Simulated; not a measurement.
**A series of single points on CoSi2**

System: CoSi2 (Fm-3m, 3 atoms in the cell).
Method: Kohn-Sham DFT of a periodic cell, PBE, built-in PAW, spin-polarised.

The 6 runs differ only in the geometry, by an even scaling of the cell at fixed fractional positions. The structure derives from an entry of the Crystallography Open Database.

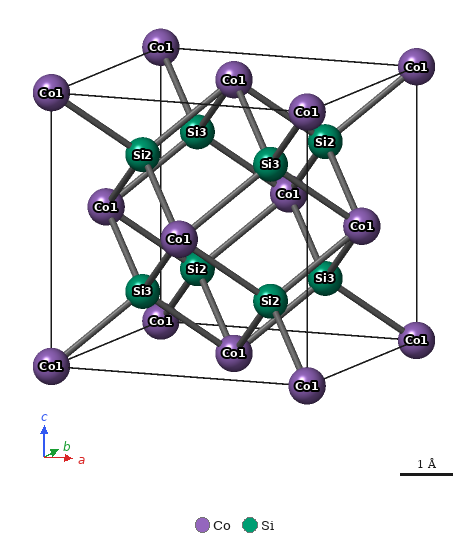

Figure 1. The structure of run 4 (ball-and-stick view of the cell 4 times as large as that of the calculation, set on its symmetry axes, seen slightly off an axis; atoms are numbered from 1 in the order of the input).

**Input of run 4**
```yaml
crystal:
  lattice:
    - [0.0, 2.6957356162, 2.6957356162]
    - [2.6957356162, 0.0, 2.6957356162]
    - [2.6957356162, 2.6957356162, 0.0]
  atoms:
    - { symbol: Co, position: [0.0, 0.0, 0.0], spin: 2.0 }
    - { symbol: Si, position: [0.75, 0.75, 0.75] }
    - { symbol: Si, position: [0.25, 0.25, 0.25] }
hamiltonian:
  xc: pbe
  pseudopotentials: { kind: paw }
magnetization:
  spin_polarized: true
kpoints:
  mp_grid: { grid: [9, 9, 9] }
scf:
  occupations: { method: fermi_dirac, width: 0.05 }
output:
  forces: true
  stress: true
  eigenvalues: true
```

Command:
```bash
dft run input.yaml --threads 2 --pin off --max-ram 5120MiB --backend cpu --events-out ev --progress --plain --runs-dir out
```

Lattice vectors (Å) and fractional positions of run 4:
```
   0.000000    2.695736    2.695736
   2.695736    0.000000    2.695736
   2.695736    2.695736    0.000000
Co  0.000000  0.000000  0.000000
Si  0.750000  0.750000  0.750000
Si  0.250000  0.250000  0.250000
```

Run 2 differs from it as follows:
```diff
-    - [0.0, 2.6957356162, 2.6957356162]
-    - [2.6957356162, 0.0, 2.6957356162]
-    - [2.6957356162, 2.6957356162, 0.0]
+    - [0.0, 2.641806374, 2.641806374]
+    - [2.641806374, 0.0, 2.641806374]
+    - [2.641806374, 2.641806374, 0.0]
```

**Results, with one run withheld**

```tsv
run	volume per atom (Å³)	free energy per atom, from the lowest run given (meV)	pressure (GPa)
1	12.036	31.36	13.32
2	12.292	?	?
3	12.804	0.00	0.47
4	13.060	2.04	−2.95
5	13.316	9.25	−6.01
6	13.572	21.08	−8.74
```

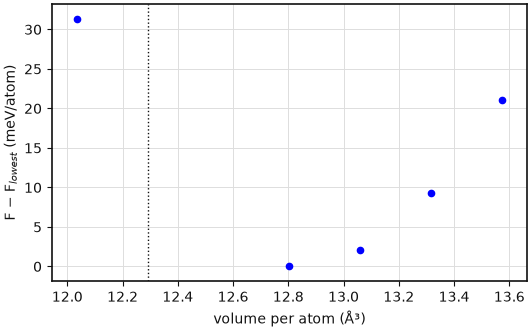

Figure 2. Free energy per atom of the runs given; the dotted line marks run 2.

Estimate the energy of run 2 from the others.

A cubic polynomial in V^(−2/3) (the Birch–Murnaghan form), fitted to the 5 runs given, misses them by under 0.01 meV per atom. With x = V^(−2/3) − 0.18144 Å⁻², it reads F = 0.39631 − 925.71 x + 4.8139e+05 x² + 7.9437e+05 x³ (meV per atom). At run 2 it gives 13.93 meV per atom, and the run itself gives 13.94. The slope of the fit gives a pressure −dF/dV of 8.56 GPa there, and the run prints 8.56 GPa. The fit has its minimum at 12.837 Å³ per atom, where V d²F/dV² gives 179 GPa: the bulk modulus at this level, since symmetry fixes the shape and the positions.

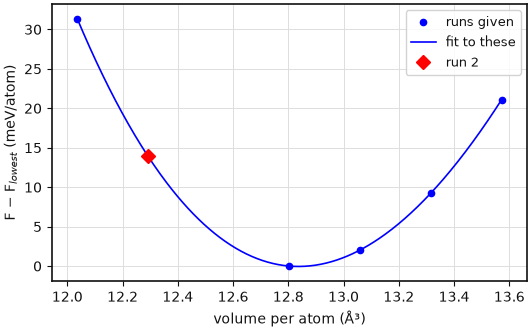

Figure 3. The fit and the withheld run.

**Output, shortened to warnings, some set-up lines, iterations and results (run 2)**
```
WARN: the starting moments were not kept: the SCF closed with an absolute magnetisation of 1.4e-6 μB, where they sum to 2 μB in size (1 site). That is at most 0.1 of that sum. Measured as dr2_m measures the in/out step, that magnetisation stands 2.6e-13 eV from none, at or under the dr2_threshold of 1.0e-7 eV: it is no larger than a step whose dr2_m would equal this threshold. The system may hold …
Basis set: ecut = 420 eV, 725 PW (Γ), exchange–correlation on 50×50×50 points (8 copies of the dense FFT grid, shifted against one another)
Symmetry: 48 space group operations
k-points: 35 of 729
Initial density: superposition of atomic densities (chi_scale 0.1, normalization cell)
[...]
SCF iter   1: F=—  HF=-6398.090479 eV  |F-HF|=—  |Δ(HF+E_count)|=         —  Δρ=1.61e-1 (↑1.61e-1 ↓9.29e-2)  dr2=1.70e0  dr2_m=5.13e0  M=0.302 μB ∫|m|=0.398 μB  β_m=0.30  …
SCF iter   2: F=—  HF=-6397.353367 eV  |F-HF|=—  |Δ(HF+E_count)|=   7.37e-1  Δρ=1.10e-1 (↑8.51e-2 ↓1.10e-1)  dr2=1.04e0  dr2_m=3.07e0  M=0.185 μB ∫|m|=0.277 μB  β_m=0.61  …
SCF iter   3: F=—  HF=-6399.069310 eV  |F-HF|=—  |Δ(HF+E_count)|=    1.72e0  Δρ=5.01e-2 (↑5.01e-2 ↓4.20e-2)  dr2=4.17e-1  dr2_m=6.42e-1  M=0.069 μB ∫|m|=0.122 μB  β_m=0.80  …
SCF iter   4: F=—  HF=-6399.192293 eV  |F-HF|=—  |Δ(HF+E_count)|=   1.23e-1  Δρ=1.78e-2 (↑1.78e-2 ↓1.53e-2)  dr2=4.08e-1  dr2_m=7.31e-4  M=-0.005 μB ∫|m|=0.007 μB  β_m=0.77  …
SCF iter   5: F=—  HF=-6399.121684 eV  |F-HF|=—  |Δ(HF+E_count)|=   7.06e-2  Δρ=1.20e-2 (↑1.20e-2 ↓1.06e-2)  dr2=1.03e-1  dr2_m=1.74e-4  M=0.001 μB ∫|m|=0.004 μB  β_m=0.89  …
SCF iter   6: F=—  HF=-6399.131265 eV  |F-HF|=—  |Δ(HF+E_count)|=   9.58e-3  Δρ=3.77e-3 (↑1.88e-3 ↓3.77e-3)  dr2=6.69e-3  dr2_m=4.70e-4  M=-0.004 μB ∫|m|=0.006 μB  β_m=0.94  …
SCF iter   7: F=—  HF=-6399.133582 eV  |F-HF|=—  |Δ(HF+E_count)|=   2.32e-3  Δρ=7.64e-4 (↑7.64e-4 ↓4.97e-4)  dr2=5.48e-4  dr2_m=8.88e-6  M=-0.001 μB ∫|m|=0.001 μB  β_m=0.97  …
SCF iter   8: F=—  HF=-6399.133627 eV  |F-HF|=—  |Δ(HF+E_count)|=   4.53e-5  Δρ=1.33e-4 (↑1.33e-4 ↓1.23e-4)  dr2=3.01e-5  dr2_m=1.13e-7  M=-0.000 μB ∫|m|=0.000 μB  β_m=0.99  …
SCF iter   9: F=—  HF=-6399.133627 eV  |F-HF|=—  |Δ(HF+E_count)|=   5.40e-7  Δρ=5.35e-5 (↑5.35e-5 ↓5.33e-5)  dr2=5.02e-6  dr2_m=8.40e-9  M=-0.000 μB ∫|m|=0.000 μB  β_m=0.99  …
SCF iter  10: F=—  HF=-6399.133627 eV  |F-HF|=—  |Δ(HF+E_count)|=   6.81e-7  Δρ=1.15e-5 (↑1.11e-5 ↓1.15e-5)  dr2=1.47e-7  dr2_m=9.12e-11  M=0.000 μB ∫|m|=0.000 μB  β_m=1.00  …
SCF iter  11: F=-6399.133627 eV  HF=-6399.133627 eV  |F-HF|=5.13e-8  |Δ(HF+E_count)|=   1.27e-8  Δρ=7.23e-6 (↑7.18e-6 ↓7.23e-6)  dr2=6.01e-8  dr2_m=2.06e-12  M=0.000 μB …
SCF 1 converged in 11 iterations: F = -6399.133627 eV  dr2 = 6.01e-8
WARN: the starting moments were not kept: the SCF closed with an absolute magnetisation of 1.4e-6 μB, where they sum to 2 μB in size (1 site). That is at most 0.1 of that sum. Measured as dr2_m measures the in/out step, that magnetisation stands 2.6e-13 eV from none, at or under the dr2_threshold …
SCF converged after 11 iterations
Magnetization: 0.0000 μB (12.5000 up, 12.5000 down)
Absolute magnetization: 0.0000 μB (∫|ρ↑−ρ↓|, with the PAW one-centre terms)
Spin contamination: 0.0000 ħ² per cell (⟨S²⟩ above its minimum at these occupations)
Per-site moments (μB) at R_I (Å): [(-4.022620448366866e-8, 0.943746965602507), (1.6466721989040387e-7, 0.943746965602507), (1.646672198349132e-7, 0.9437469656025071)]
Free energy (F): -6399.133627 eV
Harris-Foulkes:  -6399.133627 eV  (|F-HF|=5.13e-8)
Internal energy: -6399.123552 eV  (E = F + TS)
E sigma→0 (E₀):  -6399.128589 eV
Entropy (-TS):   -0.010076 eV (-3.359 meV/atom)
Fermi energy:    13.523280 eV
--- Per-component energies (eV) ---
  E_band       = -270.106518
  E_kinetic    = 551.076704
  E_local      = -4049.618087  (includes V_loc(G=0)·N_el)
  E_nonlocal   = 501.844876
  E_hartree    = 1765.253800
  E_xc         = -275.407712
  E_vxc        = -306.995699  (∫ρ·V_xc dr)
  E_paw        = -2542.022712  (= ΣΔE_a)
[...]
```

The program warns: starting moments were lost or changed.
